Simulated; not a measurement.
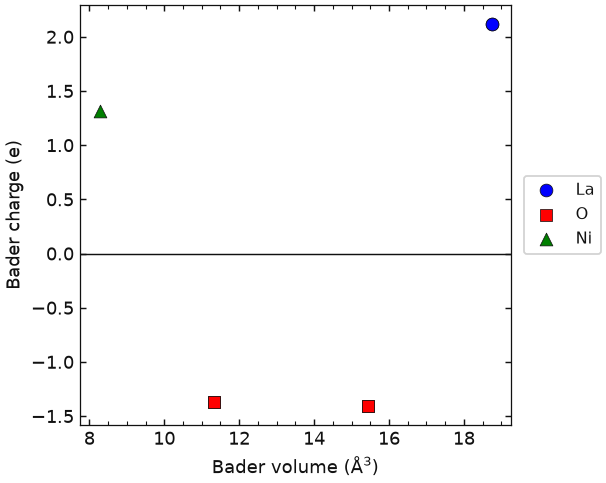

Bader charges of the atoms (positive: electrons lost), against the volumes of their basins.

Calculation on La2NiO4, space group I4/mmm, 7 atoms in the cell.

Computed with an electronic-structure code: DFT with r2SCAN, PAW plane waves, Ueff = 5.15 eV on Ni d, spin-polarised, 6×6×6 k mesh, 500 eV cutoff, Fermi-Dirac smearing of 0.1 eV.

Which way does charge flow, and how much?

Answer. The Bader charges are La +2.12 e, Ni +1.32 e and O −1.39 e. Summed over the cell, La gives up most (4.2 e) and O takes most (5.5 e).

Which atoms take the most room?

Answer. La has the largest basins, 18.7 Å³ on average, and Ni the smallest, 8.3 Å³.

The cell is at −6 GPa in this functional.

The run behind this (7 atoms in its input) took 3.7 min (wall time) on one thread (processor not recorded). The program was a development build.
